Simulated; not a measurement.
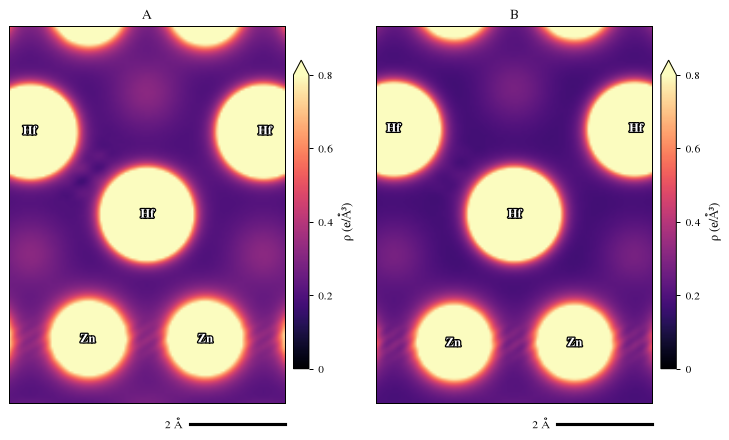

HfZn$_{2}$. The valence charge density (pseudo) of two cells that differ in size, on the (011̄) plane of each (indices in the axes of the calculation cell), at one length scale and on one colour scale; one has 14.4 and the other 15.8 Å³ an atom.

Space group Fd-3m.

Level of theory: DFT PBEsol, scalar-relativistic, plane waves, PAW.

In a PAW calculation such maps are meaningful between the atoms, not at the nuclei.

Q: Which panel shows the smaller cell, and what does the compression change?

A: Panel A is the smaller cell, by 9 % in volume. From the larger cell to the smaller, Hf–Hf goes from 3.13 to 3.04 Å, and the density at its midpoint from 0.2 to 0.22 e/Å³; Hf–Zn goes from 3.00 to 2.91 Å, and the density at its midpoint from 0.2 to 0.22 e/Å³; Zn–Zn goes from 2.56 to 2.48 Å, and the density at its midpoint from 0.29 to 0.34 e/Å³; the pressure goes from 0.0 to 14 GPa.

Wall time of the runs with 6 atoms in the input: PBEsol single point, 15 s; PBEsol cell relaxation, 71 s. They ran on one thread of Arm Neoverse V1. The times give a sense of scale, and aren't a controlled comparison. The hosts were shared, so the times are rough. The program was a development build.
